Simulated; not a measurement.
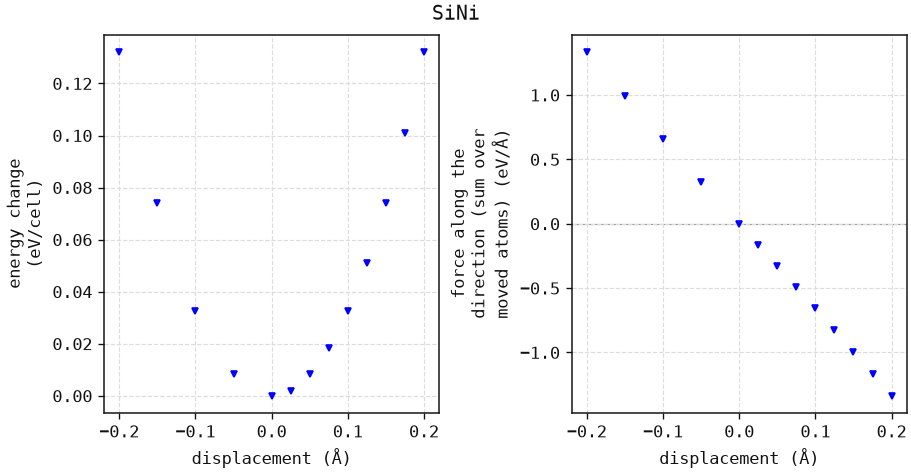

The picture above shows the energy change and force along the direction (sum over moved atoms) against displacement for SiNi, space group Pmmn (No. 59).

The given structure:
```xyz
4
Lattice="3.0266 0.0000 0.0000 0.0000 3.2735 0.0000 0.0000 0.0000 4.6978" Properties=species:S:1:pos:R:3 pbc="T T T"
Si    1.5133    1.6367    3.9569
Si    0.0000    0.0000    0.7408
Ni    1.5133    1.6367    1.6171
Ni    0.0000    0.0000    3.0807
```

Computed with an electronic-structure code: one atom of a crystal moved along a line, all else fixed, by plane-wave density functional theory with PAW datasets, free energies less that of the undisturbed cell; scalar-relativistic. Level: PBEsol, no spin polarisation.

wave cutoff 420 eV; k mesh 16×14×10; occupations Gaussian; smearing width 0.15 eV; k shift (0, 0, 0) (mesh steps); start as given; moved atom 1; direction (0, 1, 0) (Cartesian unit vector).

The points at displacement −0.15, −0.05, 0.1 and 0.2 follow from computed ones by symmetry.

> Does the undistorted structure sit at the bottom of the curve?

Yes: the energy rises on both sides of the starting structure, which is therefore a minimum along this path.

> What does the force along the direction (sum over moved atoms) do across the range?

It falls from 1.34 eV/Å at displacement −0.200 Å to −1.34 eV/Å at 0.200 Å, and changes sign near 0.000 Å.

Note: no spin polarisation, a magnetic state may lie lower; reference crystal is not relaxed.

Timing: 9 of the runs behind this (PBEsol single point; inputs of 4 atoms) needed 5.7 to 19 s of wall time each (median 14 s), on 4 threads of Arm Neoverse V2. Launch command: `dft run input.yaml --threads 4 --pin off --max-ram 9216MiB --backend cpu --events-out ev --progress --plain --runs-dir out`. The hosts were shared, and the program was a development build.
